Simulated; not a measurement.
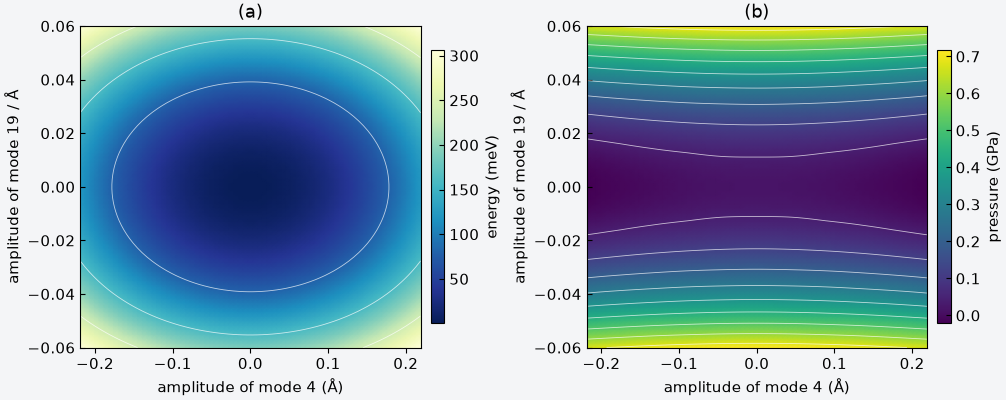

InP₃ (R-3m, No. 166; 8 atoms in the cell). The energy is mapped over two normal modes frozen in (zone-centre modes of the 8-atom cell of this scan). First axis: amplitude of mode 4 (73 cm⁻¹), largest displacement. Second axis: amplitude of mode 19 (390 cm⁻¹), largest displacement. Nothing is relaxed (the cell and all other modes fixed). The scan uses an 11 × 11 grid; 36 points were computed and 85 follow by symmetry. Points are written as (first, second). All energies are given in meV per cell relative to the lowest grid point. All numbers below come from an electronic-structure code, DFT LDA, scalar-relativistic, plane waves, PAW. Settings: cutoff 420 eV, k-mesh 9×9×9, gaussian smearing 0.15 eV, no spin polarisation.

Panel (a) is the energy and panel (b) the computed pressure on the same grid.

Drawn: a smooth colour map with a few white contour lines. Between grid points the surface is interpolated.

Q: How does the pressure vary over the map, and what is it at the lowest grid point?

A: It runs from −0.02 GPa at (−0.219 Å, 0.000 Å) to 0.72 GPa at (0.000 Å, −0.060 Å). At the lowest grid point, (0.000 Å, 0.000 Å), it is 0.02 GPa.

PAW datasets: the set soft_1.

Cost: the run behind this (8 atoms in its input) took 30 min of wall time on 4 threads of Arm Neoverse V1. Command: `dft run input.yaml --threads 4 --pin off --max-ram 8192MiB --backend cpu --events-out ev --progress --plain --runs-dir out`. The host was shared with other jobs. The program was a development build.
